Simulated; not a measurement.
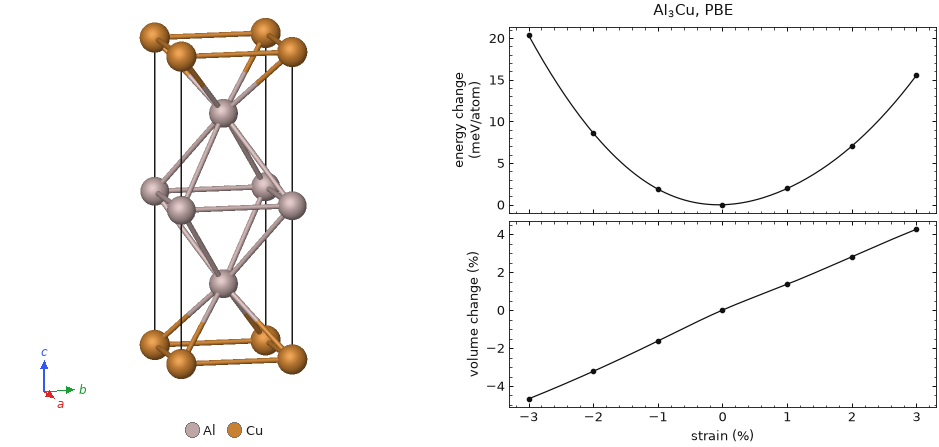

The picture above shows the energy change and volume change against strain for Al₃Cu, space group P4/mmm (No. 123). The cell is drawn beside the plot.

Cell as given: a = 2.803 Å, b = 2.803 Å, c = 7.676 Å, α = 90.00°, β = 90.00°, γ = 90.00°; 4 atoms.

Calculation: energy, stress and cell of a relaxed crystal along a series of strains, atoms and what the cell freedom names relaxed within the symmetry; plane waves with PAW datasets, Γ-centred k mesh; energies extrapolated to zero smearing. Level: PBE, no spin polarisation.

wave cutoff 420 eV; k mesh 18×18×8; occupations Gaussian; smearing width 0.1 eV; strain kind biaxial in the ab plane; cell freedom length and tilt of c free.

Q: Is the starting structure at a minimum along this coordinate?

A: Yes: the energy rises on both sides of the starting structure, which is therefore a minimum along this path.

Q: What does the volume change do across the range?

A: It rises from −4.68 % at strain −3 % to 4.26 % at 3 %.

Wall-clock times with 4 atoms in the input: PBE single point, 6.7 s on one thread of Intel Xeon 6975P-C (Granite Rapids); PBE cell relaxation (6 runs), 48 to 76 s each on one thread of Arm Neoverse V2. The times give a sense of scale, and aren't a controlled comparison. The hosts were shared with other jobs. The program was a development build.
